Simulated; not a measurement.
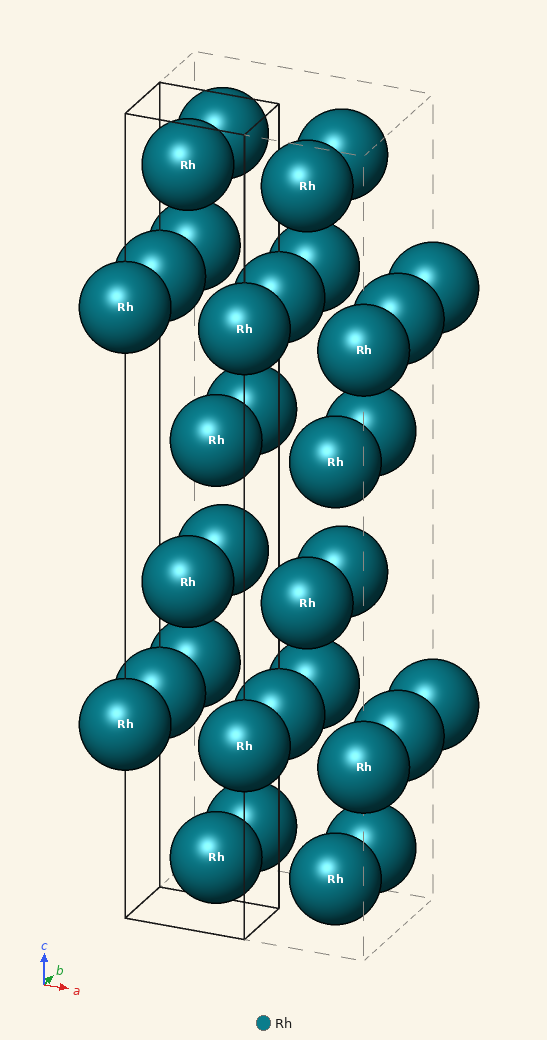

The crystal in a spheres-only representation, seen slightly off an axis. Shown are 2×2×1 repeats of the conventional unit cell, one of them outlined in solid lines.

Rh, space group P-3m1 (No. 164), a = 2.69 Å, b = 2.69 Å, c = 13.67 Å, α = 90.00°, β = 90.00°, γ = 120.00°.

The calculation used an electronic-structure code, DFT PBEsol, scalar-relativistic, plane waves, PAW, with E_cut = 420 eV, k-points about 0.13 Å⁻¹ apart, Gaussian smearing of 0.15 eV, no spin polarisation.

**Is the electronic structure metallic or gapped?**

No gap: in this calculation bands cross the Fermi level.

**Give the pressure and its sign.**

The computed pressure is -10.0 GPa (stretched: it would shrink).

Origin of the cell: a structure as deposited in the Crystallography Open Database. The crystal was then opened or pressed together across a cut. It was run through an electronic-structure code as a DFT input.

At this level of theory the run's own cell isn't at rest (stretched, at -10 GPa and forces up to 0.9 eV/Å), so its distances can differ from those at equilibrium, the more so the softer the solid.

The PBEsol single point behind this (6 atoms in its input) took 17 s (wall time) on 2 threads of Arm Neoverse V2, with a peak memory of 0.78 GiB. Launch command: `dft run input.yaml --threads 2 --pin off --max-ram 5120MiB --backend cpu --events-out ev --progress --plain --runs-dir out`. The host was shared with other jobs. The program was a development build.
